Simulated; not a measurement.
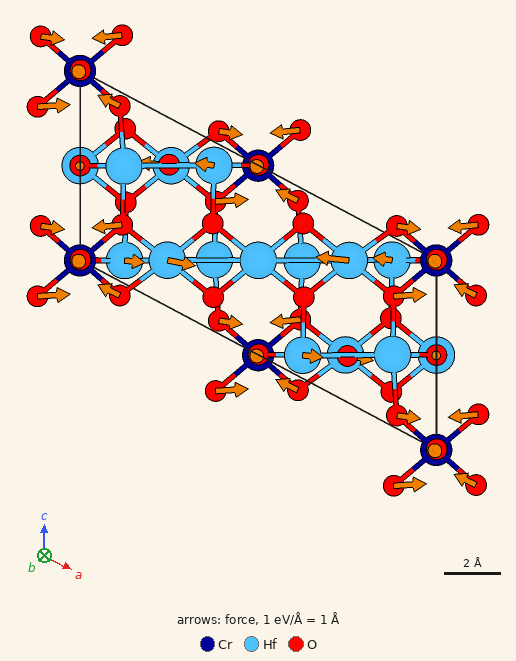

Starting geometry of a defect cell of composition Hf7CrO16 (cell charge +1) with the computed forces as orange arrows. A ball-and-stick model of the conventional cell (2 times the calculation's cell), seen along the b axis. Lengths and directions refer to the drawn axes.

Case: Cr on a Hf site (a), charge +1, atoms relaxed at the host's cell.

The calculation used DFT PBEsol, scalar-relativistic, plane waves, PAW. Set-up: plane-wave cutoff 420 eV; k-point mesh 2 × 2 × 2; occupations gaussian; smearing width 0.01 eV; collinear spin; atoms relaxed in a fixed cell; force threshold 0.025 eV/Å; at most 45 steps.

What follows when this structure is relaxed?

Answer. It isn't relaxed: the largest force vector, on an O atom, is 1.38 eV/Å. The final displacements follow the starting forces only in part (cosine between the two patterns 0.59). An O atom moves most: 0.15 Å along [2 −2 3]. Largest moves by element: O 0.15 Å, Cr 0.12 Å, Hf 0.11 Å. The cell doesn't change. Among the contacts that change: Cr–O 2.196 → 2.376 Å, Cr–O 1.858 → 1.679 Å, Hf–O 2.191 → 2.328 Å, Hf–Hf 3.197 → 3.302 Å. Bond angles that change, for instance: O–Cr–O 176.2° → 165.2°, Hf–O–Hf 102.5° → 111.0°, O–Cr–O 172.3° → 165.2°. After 7 geometry steps the energy has fallen by 0.410 eV per cell of the calculation. Largest force component: 1.2 eV/Å at the start, 0.01 eV/Å at the end.

Limits of the set-up: the periodic images lie only 6.8 Å apart, so the values are limited by the cell's size; the cell is charged, on a uniform background, and energies carry no finite-size correction.

Cost: the PBEsol relaxation behind this (24 atoms in its input) took 83 s of wall time on 4 threads of AMD EPYC 9R45 (Zen 5), with a peak memory of 1.8 GiB. Command: `dft run input.yaml --threads 4 --pin off --max-ram 10240MiB --backend cpu --events-out ev --progress --plain --runs-dir out`. The machine was shared with other jobs. The program was a development build.
